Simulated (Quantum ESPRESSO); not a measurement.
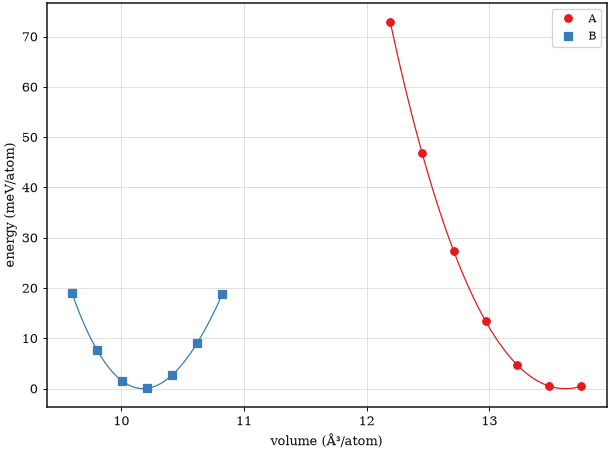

The figure compares two calculations of the energy against volume, each curve from its own zero. The first is for ZnO, space group Fm-3m (No. 225).

The cell holds 2 atoms.

Method: plane-wave DFT, no spin polarisation; energies at scaled volumes of the given cell, shape and fractions fixed, counted from the fit's minimum, third-order Birch-Murnaghan fit (Quantum ESPRESSO 7.5). Level: PBE.

```tsv
setting	value
k mesh	11×11×11
occupations	Fermi–Dirac
smearing width	0.05 eV
potentials	SSSP 1.3 efficiency PBE
wave cutoff	748.3 eV
density cutoff	5987 eV
```

In the second, Zn is replaced by Cd on all its sites, which gives CdO in the same structure. The second calculation uses wave cutoff 816.342 eV and k mesh 10×10×10.

Which of A and B is the second calculation, and what did the change do?

Answer. A. The equilibrium volume rises from 10.18 to 13.62 Å³/atom (+34 %) and the bulk modulus falls from 165 to 126 GPa (−24 %).

V0 and the bulk modulus come from third-order Birch–Murnaghan fits.

Run times: two timed runs behind this (PBE equation of state; inputs of 2 atoms) took 1.8 min of wall time each, on one thread of Arm Neoverse V2 or Intel Xeon Platinum 8488C (Sapphire Rapids). Launch command: `OMP_NUM_THREADS=1 pw.x -in pw.in > pw.out`. The hosts were shared, so the times are rough.
